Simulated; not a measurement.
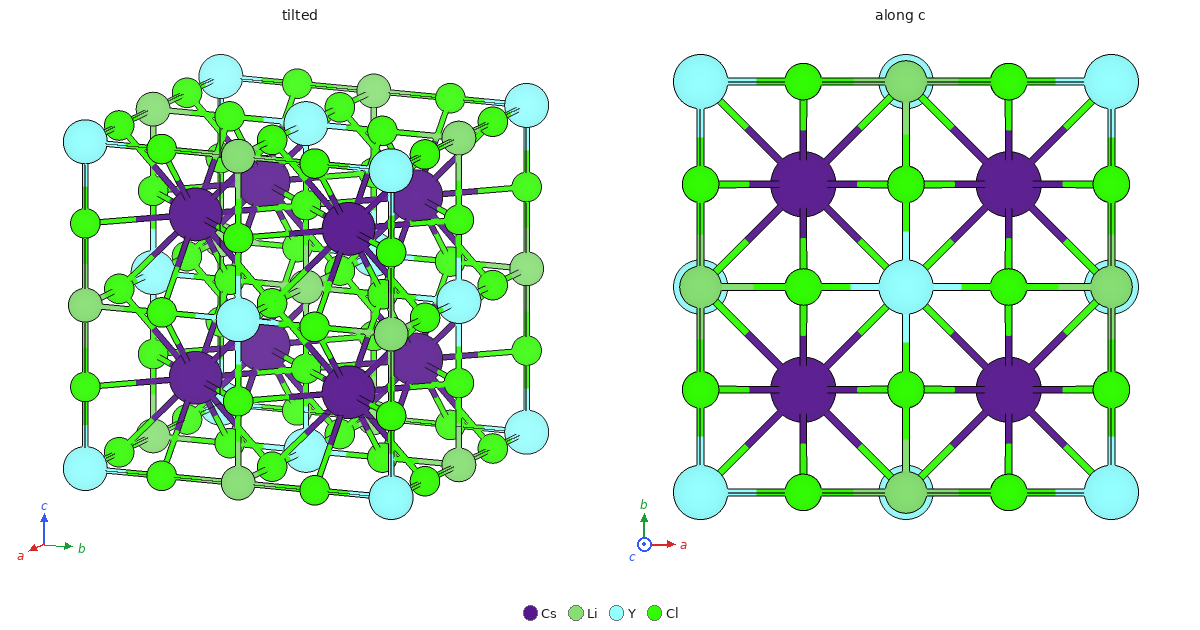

Structure drawing (ball-and-stick), viewed slightly off an axis and along the c axis. The parallelepiped is the conventional unit cell.

A stick is drawn for Cl–Cs up to 4.50 Å, Cl–Li up to 2.99 Å, Cl–Y up to 3.34 Å (cut-off distances).

The composition is Cs2LiYCl6.

**Identify the structure type.**

Double perovskite (elpasolite, K₂NaAlF₆ type).

**How is Cl coordinated?**

Four Cs, one Li and one Y in a distorted octahedral arrangement.

**Describe the environment of the Cs atoms.**

Twelve Cl in a cuboctahedral arrangement.

**How do the bonded atoms link up through the crystal?**

With all bonds counted the structure is a three-dimensional framework. Leaving out the bonds to Cs and Li, what remains is separate YCl6 groups.

Starting structure: a structure listed in the Materials Project. Earlier steps of the study may have refined or changed the cell and positions. A calculation with the program used it as input.

Cost: the PBE single point behind this (10 atoms in its input) took 3 s on 8 threads of Intel Xeon at 2.7 GHz, with a peak memory of 0.98 GiB. The host was shared with other jobs. The program was a development build.
